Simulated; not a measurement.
Start from this file.

```
Al Ga N
1.0
     3.33197    0.00000    0.00000
    -1.66598    2.88557    0.00000
     0.00000    0.00000    4.93382
Al Ga N
1 1 2
Cartesian
  0.0000 0.0000 0.0275
  1.6660 0.9619 2.4916
  1.6660 0.9619 0.5219
  0.0000 0.0000 3.0591
```

Question: What does this file describe?

Answer: Formula: AlGaN$_{2}$. The symmetry is that of P3m1 (No. 156), on a primitive hexagonal lattice. The cell comprises 1 formula unit: 1 Al, 1 Ga, 2 N. The polyhedra are AlN4 tetrahedra and GaN4 tetrahedra; they share corners. The Al atoms are each bonded to four N in a distorted tetrahedral arrangement at 1.90 to 1.99 Å. The coordination shell of Ga holds four N in a tetrahedral arrangement at 1.97 to 2.01 Å. N takes two kinds of site: 1c with three Al and one Ga in a distorted tetrahedral arrangement (1.99 Å to Al, 1.97 Å to Ga); 1a with three Ga and one Al in a tetrahedral arrangement (2.01 Å to Ga, 1.90 Å to Al). The bonds build a three-dimensional framework.

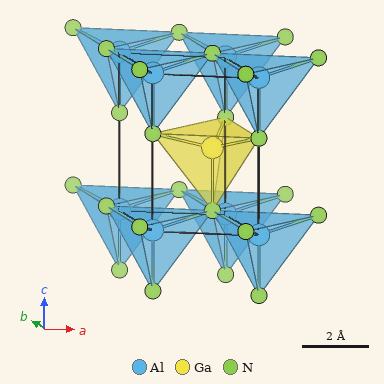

An orthographic polyhedral view of the structure, slightly off an axis. Lines trace the edges of the conventional unit cell. Some atoms of the next cells are drawn as well.

It goes back to a structure listed in the Materials Project. It was relaxed with DFT r2SCAN, scalar-relativistic, plane waves, PAW under a constraint or pressure on the cell, so some stress remains.

At this level of theory the cell isn't at rest (stretched, at -15 GPa), so its distances can differ from those at equilibrium, the more so the softer the solid.

The r2SCAN cell relaxation behind this (4 atoms in its input) needed 1.9 min of wall time on one thread of Arm Neoverse V1, with a peak memory of 0.51 GiB. Launch command: `dft run input.yaml --threads 1 --pin off --max-ram 2560MiB --backend cpu --events-out ev --progress --plain --runs-dir out`. The host was shared, so the time is rough. The program was a development build.
